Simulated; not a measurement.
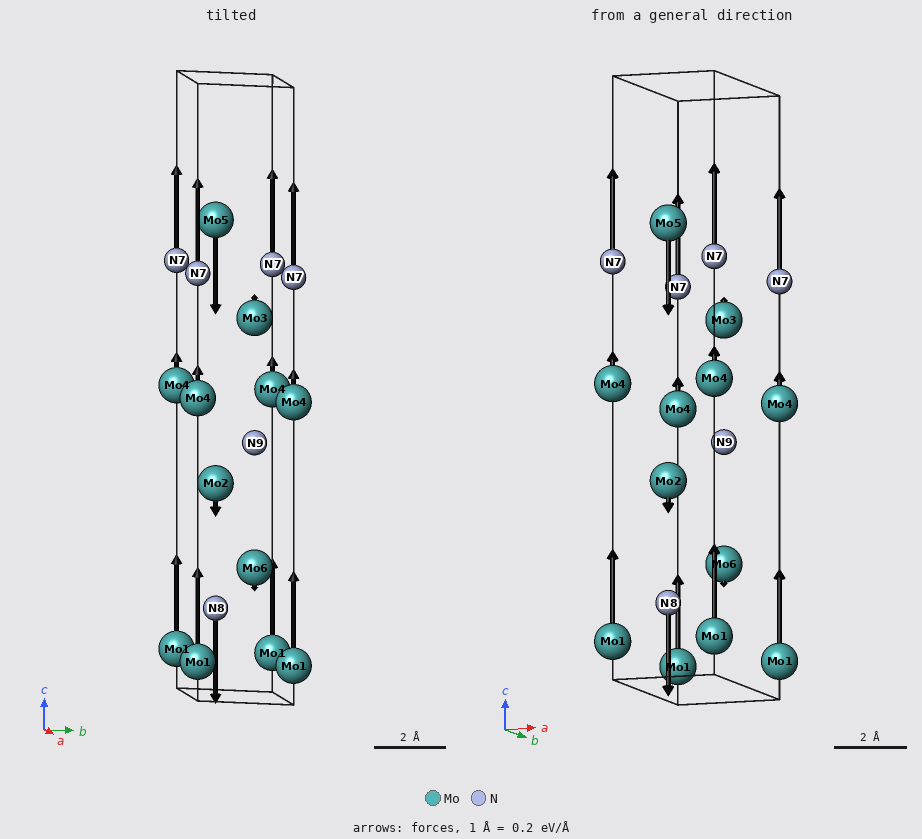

Drawn in the spheres-only manner and seen slightly off an axis and from a general direction. The simulation cell is outlined; an atom on or near a face, edge or corner is repeated at each equivalent position. The arrows are the computed forces on the atoms.

System: Mo$_{2}$N. Run with DFT PBEsol, scalar-relativistic, plane waves, PAW and these settings: cutoff 420 eV, k-points on a 19×19×4 grid, Gaussian smearing of 0.15 eV, no spin polarisation.

> Judging by the arrows, is the geometry relaxed?

No. The atoms still feel forces of up to about 0.49 eV/Å, far above a usual threshold of 0.01 to 0.03 eV/Å.

It goes back to a structure listed in the Materials Project. The crystal was then opened or pressed together across a cut. It was the input of a calculation with the program.

The PBEsol single point behind this (9 atoms in its input) took 17 s of wall time on 2 threads of Intel Xeon 6975P-C (Granite Rapids), with a peak memory of 1 GiB. The host was shared with other jobs. The program was a development build.
